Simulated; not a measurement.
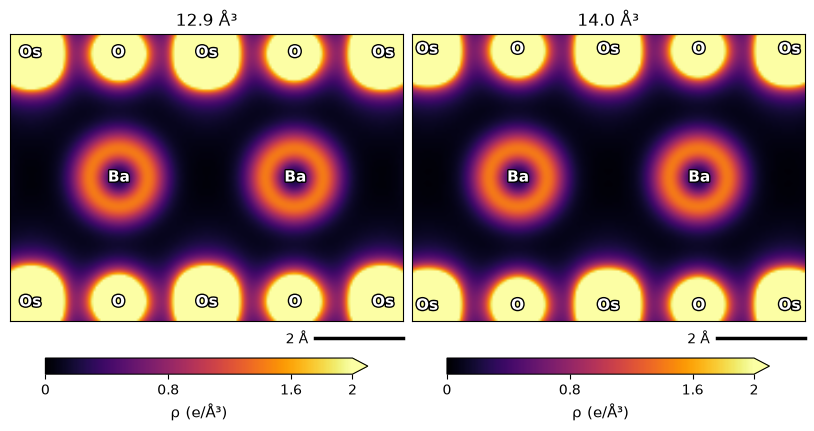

BaOsO3. The valence charge density (pseudo) of cells scaled evenly to different volumes (given per atom above each panel), on the (101̄) plane of each (indices in the axes of the cell below), at one length scale and on one colour scale.

A structure from a database of computed crystals, not necessarily the ambient phase.

These are results of Kohn-Sham DFT of a periodic cell, PBE, built-in PAW, not measurements.

In a PAW calculation such maps are meaningful between the atoms, not at the nuclei.

The largest cell:

```
Os Ba O
1.0
     4.11771    0.00000    0.00000
     0.00000    4.11771    0.00000
     0.00000    0.00000    4.11771
Os Ba O
1 1 3
Direct
  0.50000 0.50000 0.50000
  0.00000 0.00000 0.00000
  0.50000 0.50000 0.00000
  0.50000 0.00000 0.50000
  0.00000 0.50000 0.50000
```

| volume (Å³/atom) | Os–O contact in the plane (Å) | ρ at its midpoint (e/Å³) | pressure (GPa) | 
| --- | --- | --- | --- |
| 12.89 | 2.005 | 0.798 | 4.3 | 
| 13.43 | 2.032 | ? | ? | 
| 13.96 | 2.059 | 0.703 | −9.1 | 

> What values belong in the row with question marks?

Over the known rows ln ρ falls by 2.35 per Å of Os–O distance (the line through the two), which gives 0.749 e/Å³ at 2.032 Å; the calculation gives 0.747 e/Å³. For the pressure, a straight line in volume between the neighbouring rows gives −2.5 GPa; the calculation gives −3.2, lower because pressure rises ever faster on compression.

Cost: 3 timed runs behind this (PBE single point; inputs of 5 atoms) needed 1.5 to 1.7 s of wall time each, on 2 threads of Arm Neoverse V2. Launch command: `dft run input.yaml --threads 2 --pin off --max-ram 5120MiB --backend cpu --events-out ev --progress --plain --runs-dir out`. The hosts were shared, so the times are rough. The program was a development build.
